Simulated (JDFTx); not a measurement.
# FeO: single-point calculation at one volume of an equation of state

The run: single-point calculation at one volume of an equation of state of FeO (R-3m, 2 atoms in the cell). Method and program: Kohn-Sham DFT of a periodic cell, PBE, PseudoDojo-SR-PBE-0.5-standard (JDFTx 1.7.0 (patched build)).

The structure derives from an entry of the Crystallography Open Database. The run did not end well. It belongs to a series of runs on one base structure; here: volume scaled by 0.94.

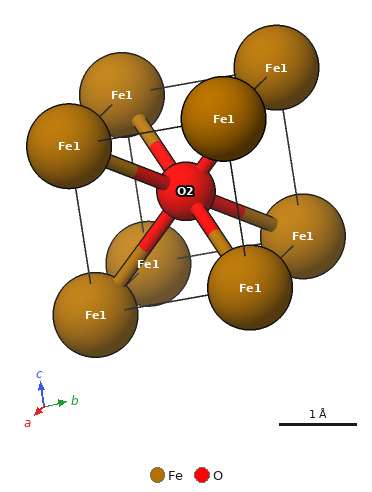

**Figure 1.** The structure (ball-and-stick view of the reduced cell, seen slightly off an axis; atoms are numbered from 1 in the order of the input).

## The input
```
lattice \
    2.8115644946    -2.8115644946     0.0000000000 \
    1.6232575177     1.6232575177    -3.2465150356 \
    4.6641141322     4.6641141322     4.6641141322
coords-type Lattice
ion Fe     0.0000000000     0.0000000000     0.0000000000 1
ion O      0.5000000000     0.5000000000     0.5000000000 1

ion-species pseudo/Fe.upf
ion-species pseudo/O.upf
elec-cutoff 45
elec-ex-corr gga-PBE
kpoint-folding 11 11 11
elec-smearing Fermi 0.0018374661
elec-n-bands 19
spintype z-spin
initial-magnetic-moments Fe 3
elec-initial-magnetization 3 no
electronic-SCF nIterations 100 energyDiffThreshold 1e-08
electronic-minimize nIterations 30 energyDiffThreshold 1e-7
forces-output-coords Cartesian

dump-name run.$VAR
dump End Ecomponents EigStats BandEigs Kpoints Forces Stress ElecDensity Dtot
```

Launched with:
```bash
jdftx -c 4 -i FeO.in -o FeO.out
```

## The program's output
```
*************** JDFTx 1.7.0 (patched build) ***************

Input parsed successfully to the following command list (including defaults):
[... the input with its defaults ...]

---------- Setting up symmetries ----------

Non-trivial transmission matrix:
[   1   0   0  ]
[  -1   1   0  ]
[   0  -1   1  ]
with reduced lattice vectors:
[      5.623129     -2.811564      0.000000  ]
[      0.000000      4.869773     -3.246515  ]
[      0.000000      0.000000      4.664114  ]

Found 12 point-group symmetries of the bravais lattice
Found 12 space-group symmetries with basis
Applied RMS atom displacement 0 bohrs to make symmetries exact.

---------- Initializing the Grid ----------
R =
[      2.81156     -2.81156            0  ]
[      1.62326      1.62326     -3.24652  ]
[      4.66411      4.66411      4.66411  ]
unit cell volume = 127.719
G =
[    1.11738   0.645121   0.449045  ]
[   -1.11738   0.645121   0.449045  ]
[ -1.90969e-17   -1.29024   0.449045  ]
Minimum fftbox size, Smin = [  36  36  36  ]
Chosen fftbox size, S = [  36  36  36  ]

---------- Exchange Correlation functional ----------
Initalized PBE GGA exchange.
Initalized PBE GGA correlation.

---------- Setting up pseudopotentials ----------
Width of ionic core gaussian charges (only for fluid interactions / plotting) set to 0

Reading pseudopotential file 'pseudo/Fe.upf':
  'Fe' pseudopotential, 'PBE' functional
  Generated using ONCVPSP code by D. R. Hamann
  16 valence electrons, 4 orbitals, 6 projectors, 1001 radial grid points, with lMax = 2
    3S    l: 0   occupation:  2.0   eigenvalue: -3.455091
    3P    l: 1   occupation:  6.0   eigenvalue: -2.206534
    3D    l: 2   occupation:  6.0   eigenvalue: -0.275801
    4S    l: 0   occupation:  2.0   eigenvalue: -0.194482
  Core radius for overlap checks: 1.56 bohrs.

Reading pseudopotential file 'pseudo/O.upf':
  'O' pseudopotential, 'PBE' functional
  Generated using ONCVPSP code by D. R. Hamann
  6 valence electrons, 2 orbitals, 5 projectors, 936 radial grid points, with lMax = 2
    2S    l: 0   occupation:  2.0   eigenvalue: -0.880572
    2P    l: 1   occupation:  4.0   eigenvalue: -0.331869
  Core radius for overlap checks: 1.39 bohrs.

Initialized 2 species with 2 total atoms.

Folded 1 k-points by 11x11x11 to 1331 k-points.

---------- Setting up k-points, bands, fillings ----------
Reduced to 146 k-points under symmetry.
Computing the number of bands and number of electrons
Calculating initial fillings.
nElectrons:  22.000000   nBands: 19   nStates: 292

----- Setting up reduced wavefunction bases (one per k-point) -----
average nbasis = 1841.576 , ideal nbasis = 1841.487

---------- Setting up ewald sum ----------
Optimum gaussian width for ewald sums = 1.817017 bohr.
Real space sum over 1331 unit cells with max indices [  5  5  5  ]
Reciprocal space sum over 2197 terms with max indices [  6  6  6  ]

---------- Allocating electronic variables ----------
Initializing wave functions:  linear combination of atomic orbitals
Note: number of bands (19) exceeds available atomic orbitals (14)
Fe (M=3) pseudo-atom majority spin occupations:   s ( 1 0.5 )  p ( 3 )  d ( 5 )
Fe (M=3) pseudo-atom minority spin occupations:   s ( 1 0 )  p ( 3 )  d ( 2.5 )
O pseudo-atom occupations:   s ( 2 )  p ( 4 )
Relative hermiticity error of 3.211534e-02 (>1e-10) encountered in diagonalize
```

## What the run reported

```tsv
quantity	value
outcome	ended with an error
space group (tolerance 0.01 Å)	R-3m (166)
hardware	4 threads of Intel Xeon @ 2.50GHz (Skylake/Cascade Lake), 128 GiB of memory available, shared host
wall time	9.4 s (CPU time 19 s)
peak memory	0.2 GiB
```

The run ended with an error. Notes on the run: Relative hermiticity error of 3.211534e-02 (>1e-10) encountered in diagonalize.
